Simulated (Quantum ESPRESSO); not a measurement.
## GaCuSe$_{2}$: 7 runs along one coordinate

System: GaCuSe$_{2}$ (I-42d, 8 atoms in the cell).
Method: Kohn-Sham DFT of a periodic cell, LDA, GBRV 1.5 LDA, no spin polarisation (Quantum ESPRESSO 7.5).

The 7 runs differ only in the geometry, by an even scaling of the cell at fixed fractional positions. The structure derives from an entry of the Crystallography Open Database.

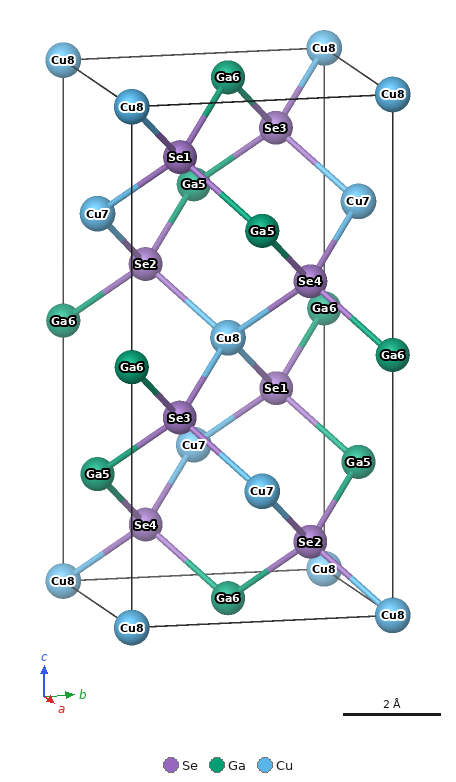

Figure 1. The structure of run 4 (ball-and-stick view of the cell 2 times as large as that of the calculation, set on its symmetry axes, seen slightly off an axis; atoms are numbered from 1 in the order of the input). An atom can appear more than once, as a periodic image.

### Input of run 4
```
&CONTROL
  calculation = 'scf'
  prefix = 'pwscf'
  outdir = './tmp'
  pseudo_dir = './pseudo'
  tstress = .true.
  disk_io = 'nowf'
/
&SYSTEM
  ibrav = 0
  nat = 8
  ntyp = 3
  ecutwfc = 56
  ecutrho = 448
  nbnd = 64
  occupations = 'smearing'
  smearing = 'fd'
  degauss = 0.00367493
/
&ELECTRONS
  conv_thr = 1.6d-09
  electron_maxstep = 120
  mixing_beta = 0.5
/
ATOMIC_SPECIES
Se    78.9710 se_lda_v1.uspp.F.UPF
Ga    69.7230 ga_lda_v1.4.uspp.F.UPF
Cu    63.5460 cu_lda_v1.2.uspp.F.UPF
CELL_PARAMETERS angstrom
  -2.8095500000    2.8095500000    5.5130000000
   2.8095500000   -2.8095500000    5.5130000000
   2.8095500000    2.8095500000   -5.5130000000
ATOMIC_POSITIONS crystal
Se     0.1256200000    0.6250000000    0.0006200000
Se     0.8750000000    0.8743800000    0.4993800000
Se     0.6243800000    0.1250000000    0.9993800000
Se     0.3750000000    0.3756200000    0.5006200000
Ga     0.2500000000    0.7500000000    0.5000000000
Ga     0.5000000000    0.5000000000    0.0000000000
Cu     0.7500000000    0.2500000000    0.5000000000
Cu     0.0000000000    0.0000000000    0.0000000000
K_POINTS automatic
4 4 4 0 0 0
```

Command:
```bash
OMP_NUM_THREADS=1 mpirun -n 2 pw.x -nk 2 -in pw.in > pw.out
```

Run 6 differs from it as follows:
```diff
-  -2.8095500000    2.8095500000    5.5130000000
-   2.8095500000   -2.8095500000    5.5130000000
-   2.8095500000    2.8095500000   -5.5130000000
+  -2.8465220030    2.8465220030    5.5855477933
+   2.8465220030   -2.8465220030    5.5855477933
+   2.8465220030    2.8465220030   -5.5855477933
```

### Results, with one run withheld

```tsv
run	volume per atom (Å³)	free energy per atom, from the lowest run given (meV)	pressure (GPa)	gap on the mesh (eV)
1	20.453	2.48	1.67	0.35
2	20.888	0.00	−0.06	0.25
3	21.323	1.91	−1.56	0.16
4	21.759	7.68	−2.89	0.07
5	22.194	16.85	−4.05	0.00
6	22.629	?	?	?
7	23.064	43.88	−6.05	0.12
```

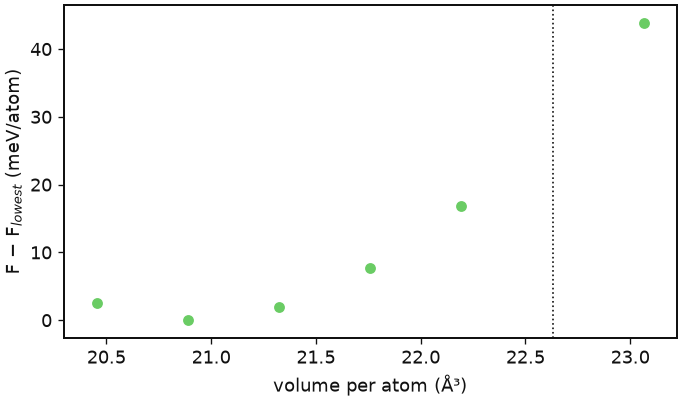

Figure 2. Free energy per atom of the runs given; the dotted line marks run 6.

Fit the runs given and predict run 6.

A cubic polynomial in V^(−2/3) (the Birch–Murnaghan form), fitted to the 6 runs given, misses them by at most 0.01 meV per atom. With x = V^(−2/3) − 0.12899 Å⁻², it reads F = 4.9492 − 3548.9 x + 6.2993e+05 x² + 2.3486e+06 x³ (meV per atom). At run 6 it gives 29.04 meV per atom, and the run itself gives 29.01. The slope of the fit gives a pressure −dF/dV of −5.00 GPa there, and the run prints −5.09 GPa. The two needn't agree exactly: the fit is approximate, and the printed stress is taken on a finite basis. The fit has its minimum at 20.908 Å³ per atom, where V d²F/dV² gives 76.8 GPa. Cell shape and fractional positions are held, so this is the stiffness under even scaling; the relaxed bulk modulus wasn't computed. The gap on the mesh lies between 0.00 eV (run 5) and 0.35 eV (run 1); run 6 has 0.09 eV. These are gaps of this functional on this mesh, which can miss the band edges; they aren't the measured gap.

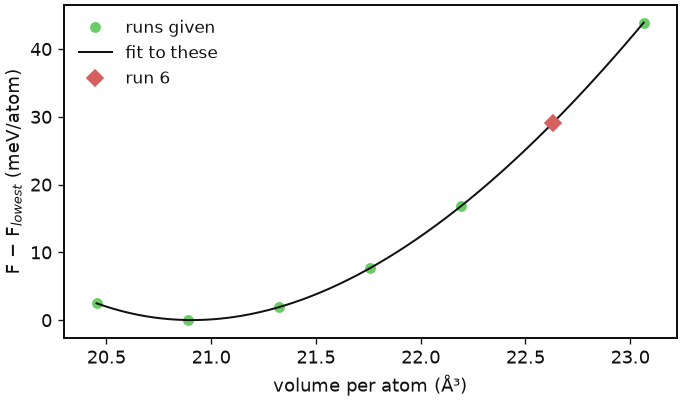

Figure 3. The fit and the withheld run.

### Some lines of the output (run 6)
```
[...]
     total energy              =   -1809.97077042 Ry
     total energy              =   -1810.04849168 Ry
     total energy              =   -1810.03797577 Ry
     total energy              =   -1810.04655323 Ry
     total energy              =   -1810.04718486 Ry
     total energy              =   -1810.04748905 Ry
     total energy              =   -1810.04752276 Ry
     total energy              =   -1810.04752383 Ry
     total energy              =   -1810.04752414 Ry
     the Fermi energy is     6.8210 ev
!    total energy              =   -1810.04752414 Ry
     The total energy is F=E-TS. E is the sum of the following terms:
     Computing stress (Cartesian axis) and pressure
          total   stress  (Ry/bohr**3)                   (kbar)     P=      -50.94
```

Cost: 7 timed runs behind this (LDA single point; inputs of 8 atoms) took 2.7 to 3 min of wall time each (median 2.8 min), on 2 MPI ranks of Arm Neoverse V2. The hosts were shared with other jobs.
